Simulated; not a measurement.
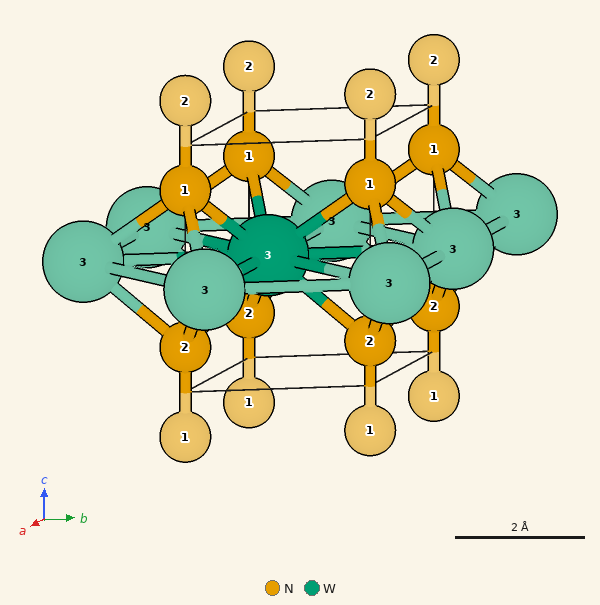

Fig. 1: The input geometry (ball-and-stick view of the cell of the calculation, seen slightly off an axis; neighbours outside the cell are drawn fainter; atoms are numbered from 1 in the order of the input).

**WN₂: single-point calculation**

- system: WN₂ (P-6m2, 3 atoms in the cell)
- method: DFT PBE, spin-orbit coupling, plane waves, PAW

The structure derives from a Materials Project entry. It belongs to a series of runs on one base structure; here: states of the whole zone by energy, transport at constant relaxation time. Figures and captions count atoms from 1; the log counts them from 0 in places.

What the program printed:
```
Engine: dft, aarch64-unknown-linux-gnu
Pseudopotentials: kind: paw_fr
Pseudopotential: N, paw_fr, valence charge 5, recommended cutoff 420 eV (normal), N.paw#standard-fr
Pseudopotential: W, paw_fr, valence charge 14, recommended cutoff 420 eV (normal), W.paw#standard-fr
Functional definition: PBE
  parameter kappa = 0.804
  parameter beta = 0.06672455060314922
  exchange = pbe_x(kappa = kappa, mu = beta*pi^2/3)
  correlation = pbe_c(beta = beta)
non-collinear run that drives no moment, with spin-orbit: no starting moment large enough to seed its density (crystal.atoms[].spin), no starting occupations that ask for one, no magnetisation constraint and no magnetic field, so the semilocal B_xc is pinned to zero
Crystal: 3 atoms, lattice volume = 28.735 Å³
Basis set: ecut = 420 eV, 565 PW (Γ), exchange–correlation on 40×40×54 points (8 copies of the dense FFT grid, shifted against one another)
Bands: 32, of which v1, the nominal top of the filled ones, is band 24 counted from 1 (23 counted from 0)
Symmetry: 12 space group operations + 12 with time reversal
Magnetic group: BNS 187.210 (UNI 1440), of the structure as read, at distance tolerance 3.1e-5 Å
k-points: 56 of 600 (time reversal used)
Projection manifold: j_resolved (fully-relativistic pseudo-atomic orbitals)
Non-local potential: N, projectors of the file, l = 0: 2, l = 1: 4, l = 2: 2
Non-local potential: W, projectors of the file, l = 0: 3, l = 1: 4, l = 2: 4, l = 3: 2
PAW form: soft (Blöchl's): semilocal exchange-correlation on the pseudo side does not see the compensation charge
PAW one-centre angular grid: N, 110 points (default); XC on 64 Gauss nodes
PAW one-centre angular grid: W, 590 points (default); XC on 64 Gauss nodes
Initial density: superposition of atomic densities (chi_scale 0.1, normalization cell, long waves kept (reshape's long-wave potential 0.00 eV rms))
Initial wavefunctions: pseudopotential atomic-orbital guess
Functional: x = pbe(κ = 0.804, μ = 0.2195149727645171), c = pbe(β = 0.06672455060314922)
SCF iter   1: F=—  HF=-11178.887827 eV  |F-HF|=—  |Δ(HF+E_count)|=         —  Δρ=1.05e-1  dr2=2.35e0  dr2_m=0.00e0 (ungated)  ethr=3.10e-3  |M|=0.00e0 ∫|m|=0.00e0 μB  |m|>n=0.0e0 m-floor=0.0e0 τ_xc=0.0e0  β_m=0.30  ⟨swp⟩=6.6  Hψ=9329  notcnv=0
preconditioner: auto → none  [insulator: Δε(μ)=1.200 eV  Ē_g=12.155 eV  σ=0.050 eV  W_gap=1.00  n_scr=8 (ndim 8)  ℏωp=27.7 eV  f_vac=0.000  D(μ)=0.00/eV (n_scr^D=0)  ε∞_Penn≈6.2]
SCF iter   2: F=—  HF=-11178.316789 eV  |F-HF|=—  |Δ(HF+E_count)|=   5.71e-1  Δρ=5.15e-2  dr2=5.27e-1  dr2_m=0.00e0 (ungated)  ethr=3.10e-3  |M|=0.00e0 ∫|m|=0.00e0 μB  |m|>n=0.0e0 m-floor=0.0e0 τ_xc=0.0e0  β_m=0.37  ⟨swp⟩=2.0  Hψ=3257  notcnv=0  defer=162
SCF iter   3: F=—  HF=-11178.226180 eV  |F-HF|=—  |Δ(HF+E_count)|=   9.06e-2  Δρ=3.01e-2  dr2=1.75e-1  dr2_m=0.00e0 (ungated)  ethr=2.20e-3  |M|=0.00e0 ∫|m|=0.00e0 μB  |m|>n=0.0e0 m-floor=0.0e0 τ_xc=0.0e0  β_m=0.37  ⟨swp⟩=2.0  Hψ=2699  notcnv=0  defer=162
SCF iter   4: F=—  HF=-11178.205420 eV  |F-HF|=—  |Δ(HF+E_count)|=   2.08e-2  Δρ=1.18e-2  dr2=1.37e-2  dr2_m=0.00e0 (ungated)  ethr=7.28e-4  |M|=0.00e0 ∫|m|=0.00e0 μB  |m|>n=0.0e0 m-floor=0.0e0 τ_xc=0.0e0  β_m=0.54  ⟨swp⟩=2.5  Hψ=2994  notcnv=0  defer=160
SCF iter   5: F=—  HF=-11178.207547 eV  |F-HF|=—  |Δ(HF+E_count)|=   2.13e-3  Δρ=9.42e-4  dr2=9.45e-5  dr2_m=0.00e0 (ungated)  ethr=5.70e-5  |M|=0.00e0 ∫|m|=0.00e0 μB  |m|>n=0.0e0 m-floor=0.0e0 τ_xc=0.0e0  β_m=0.65  ⟨swp⟩=2.3  Hψ=2489  notcnv=0  defer=160
SCF iter   6: F=—  HF=-11178.207586 eV  |F-HF|=—  |Δ(HF+E_count)|=   3.94e-5  Δρ=1.36e-4  dr2=1.80e-6  dr2_m=0.00e0 (ungated)  ethr=3.94e-7  |M|=0.00e0 ∫|m|=0.00e0 μB  |m|>n=0.0e0 m-floor=0.0e0 τ_xc=0.0e0  β_m=0.70  ⟨swp⟩=2.2  Hψ=2695  notcnv=0  defer=160
SCF iter   7: F=-11178.207588 eV  HF=-11178.207588 eV  |F-HF|=9.52e-8  |Δ(HF+E_count)|=   1.44e-6  Δρ=3.17e-5  dr2=7.05e-8  dr2_m=0.00e0 (ungated)  ethr=4.17e-10  |M|=0.00e0 ∫|m|=0.00e0 μB  |m|>n=0.0e0 m-floor=0.0e0 τ_xc=0.0e0  ⟨swp⟩=9.9  Hψ=9757  notcnv=0
SCF 1 converged in 7 iterations: F = -11178.207588 eV  dr2 = 7.05e-8
  greatest PAW one-centre occupation: 1.000 electrons in one spin orbital (limit 2), on the W atom at site 2 (counted from 0), in its partial waves of l = 0
```

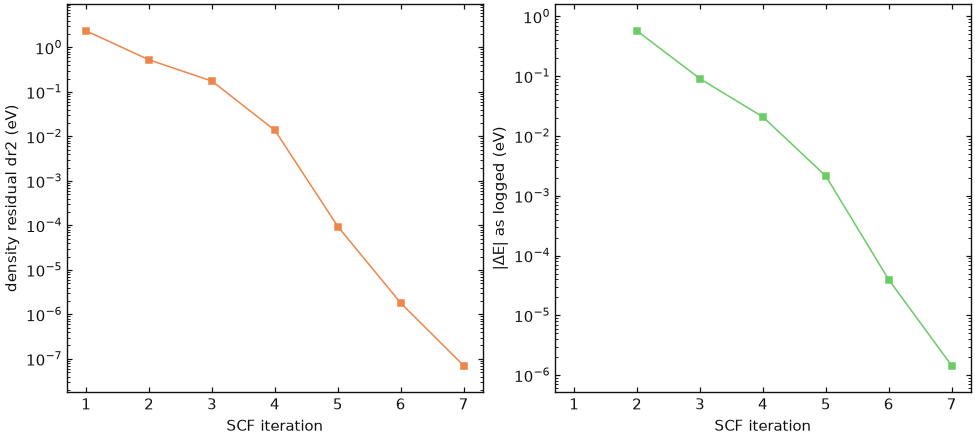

Fig. 2: Convergence of the self-consistent field: density residual dr2 and size of the energy change against the SCF iteration. The residual falls at every step.

```
NSCF: frozen V_eff on 8 k-points
SCF converged after 7 iterations
Magnetization: |M| = 0.0000 μB,  M = (+0.0000, +0.0000, +0.0000) μB
Absolute magnetization: 0.0000 μB (∫|m|)
  site 0: m = (+0.0000, +0.0000, +0.0000) μB, |m| = 0.0000 μB  (R = 0.58 Å)
  site 1: m = (+0.0000, +0.0000, +0.0000) μB, |m| = 0.0000 μB  (R = 0.58 Å)
  site 2: m = (+0.0000, +0.0000, +0.0000) μB, |m| = 0.0000 μB  (R = 0.86 Å)
Free energy (F): -11178.207588 eV
Harris-Foulkes:  -11178.207588 eV  (|F-HF|=9.52e-8)
Internal energy: -11178.207588 eV  (E = F + TS)
E sigma→0 (E₀):  -11178.207588 eV
Fermi energy:    18.250245 eV
--- Per-component energies (eV) ---
  E_band       = -90.196563
  E_kinetic    = 715.582203
  E_local      = -1061.948048  (includes V_loc(G=0)·N_el)
  E_nonlocal   = 85.184674
  E_hartree    = 362.326278
  E_xc         = -387.250681
  E_vxc        = -392.091728  (∫ρ·V_xc dr)
  E_paw        = -8837.363477  (= ΣΔE_a)
  E_vpaw       = -161.577817  (= ΣTr[D̂ρ^β])
  E_aug_tail   = 0.000147  (compensation charges beyond the density's cutoff)
  E_ewald      = -2054.738683
  E_smearing   = -0.000000  (= −TS)
  E_closure    = 0.000000  (closes the sum)
  Σ components = -11178.207588   (vs F -11178.207588, Δ=0.00e0)
--- Forces (eV/Å), atoms counted from 1 ---
  atom   1  N      0.00000000    -0.00000000     0.04106528
  atom   2  N      0.00000000    -0.00000000    -0.04106528
  atom   3  W      0.00000000     0.00000000     0.00000000
  max |Σ_I F_I| component: 3.52e-16 eV/Å
--- Stress (GPa, compression-positive) ---
        2.736348      -0.000000       0.000000
        0.000000       2.736348       0.000000
        0.000000       0.000000       3.814232
  P = ⅓ Tr σ = 3.0956 GPa (30.956 kbar)
--- Band table (eV; the first three rows and the last of 56) ---
  k-point 0: bands = ["-56.8773", "-56.8773", "-28.2117", "-28.2117", "-18.5089", "-18.5089", "-18.2829", "-18.2829", "-3.0248", "-3.0248", "5.6919", "5.6919", "6.4799", "6.4799", "11.5309", "11.5309", "11.6586", "11.6586", "15.4637", "15.4637", "15.6527", "15.6527", "16.5927", "16.5927", "18.8446", "18.8446", "19.2750", "19.2750", "21.2150", "21.2150", "21.8833", "21.8833"]
  k-point 1: bands = ["-56.8772", "-56.8772", "-28.2127", "-28.2127", "-18.5189", "-18.5189", "-18.2824", "-18.2824", "-2.8182", "-2.8182", "4.0468", "4.0468", "8.3271", "8.3271", "11.6539", "11.7192", "11.8065", "11.8065", "14.9114", "14.9843", "14.9843", "15.1585", "16.3389", "16.3389", "19.2185", "19.6799", "19.6805", "19.6805", "21.3252", "21.3252", "21.8660", "21.8660"]
  k-point 2: bands = ["-56.8770", "-56.8770", "-28.2148", "-28.2148", "-18.5388", "-18.5388", "-18.2813", "-18.2813", "-2.3147", "-2.3147", "2.4713", "2.4713", "10.5239", "10.5239", "12.0754", "12.2033", "12.2213", "12.2213", "13.8295", "14.0670", "14.0670", "14.0768", "15.4152", "15.4152", "19.9732", "20.0526", "20.0526", "20.4496", "21.8570", "21.9031", "21.9031", "22.1296"]
  k-point 55: bands = ["-56.8113", "-56.8113", "-28.4219", "-28.3910", "-19.0784", "-18.9382", "-18.6174", "-18.5736", "-1.6283", "-1.6233", "3.8554", "4.3226", "8.9288", "8.9805", "10.2511", "10.3047", "11.5467", "11.6053", "13.2265", "13.4161", "14.4693", "14.7768", "17.3809", "17.7101", "18.7904", "19.0176", "20.0628", "20.2097", "22.0255", "22.2596", "23.0804", "23.3739"]
--- Löwdin populations: 3 sites ---
  site symbol       q [e]
     0      N      5.4143
     1      N      5.4143
     2      W     13.0469
  spilling = 0.005190 (of n_electrons = 24.000000)
```

File populations.tsv:
```
# site	symbol	l	j	q
# orbitals = lowdin
# n_electrons = 24.000000
# spilling = 0.005190
0	N	0_2S	0.5	1.427674
0	N	1_2P	0.5	1.338486
0	N	1_2P	1.5	2.648113
1	N	0_2S	0.5	1.427674
1	N	1_2P	0.5	1.338486
1	N	1_2P	1.5	2.648113
2	W	0_5S	0.5	1.964728
2	W	0_6S	0.5	0.508414
2	W	1_5P	0.5	1.996562
2	W	1_5P	1.5	3.990253
2	W	2_5D	1.5	1.941809
2	W	2_5D	2.5	2.645123
```

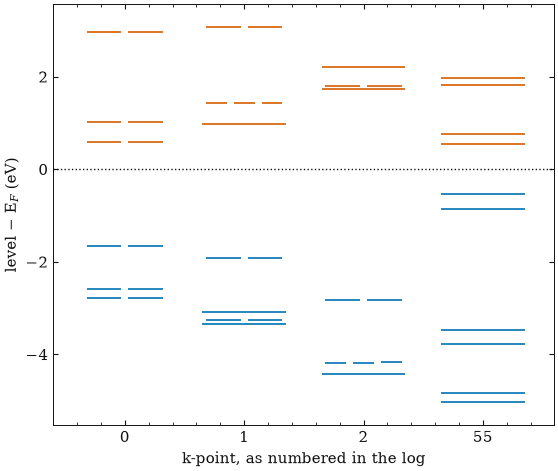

Fig. 3: Kohn–Sham levels near the Fermi level (dotted) at the few k-points that the log prints; levels within 0.02 eV of each other stand side by side. Among these points the highest filled and lowest empty levels are 1.08 eV apart, which is the gap on the mesh.

This output came from the following input.

Input:
```yaml
crystal:
  lattice:
    - [2.9164103312, -1.0e-10, 0.0]
    - [-1.4582051655, 2.5256854347, 0.0]
    - [0.0, 0.0, 3.9011068697]
  atoms:
    - { symbol: "N", position: [0.0, 0.0, 0.81824904] }
    - { symbol: "N", position: [0.0, 0.0, 0.18175096] }
    - { symbol: W, position: [0.6666666667, 0.3333333333, 0.5] }
basis:
  ecutwfc: 420
  ecutrho_ratio: 4
kpoints:
  mp_grid: { grid: [10, 10, 6] }
hamiltonian:
  xc: pbe
scf:
  occupations: { method: gaussian, width: 0.05 }
output:
  forces: true
  stress: true
  eigenvalues: true
  populations: true
  states_by_energy: { minimum_broadening: 0.05 }
magnetization:
  noncollinear: true
  spin_orbit: true
```

Launched with:
```bash
dft run input.yaml --threads 4 --pin off --max-ram 9216MiB --backend cpu --events-out ev --progress --plain --runs-dir out
```

Summary:

| quantity | value |
| --- | --- |
| outcome | converged |
| space group (tolerance 0.01 Å) | P-6m2 (187) |
| electrons treated | 24 |
| free energy | −11178.2076 eV |
| Fermi energy | 18.250 eV |
| gap on the k-point mesh | 1.08 eV |
| net moment of the cell | 0.00 μB |
| integrated absolute moment | 0.00 μB |
| pressure | 3.10 GPa |
| largest force (length of the vector) | 0.041 eV/Å |
| hardware | 4 threads of Arm Neoverse V1, 24 GiB of memory available, shared host |
| wall time | 9 min (CPU time 32 min) |
| peak memory | 1.8 GiB |
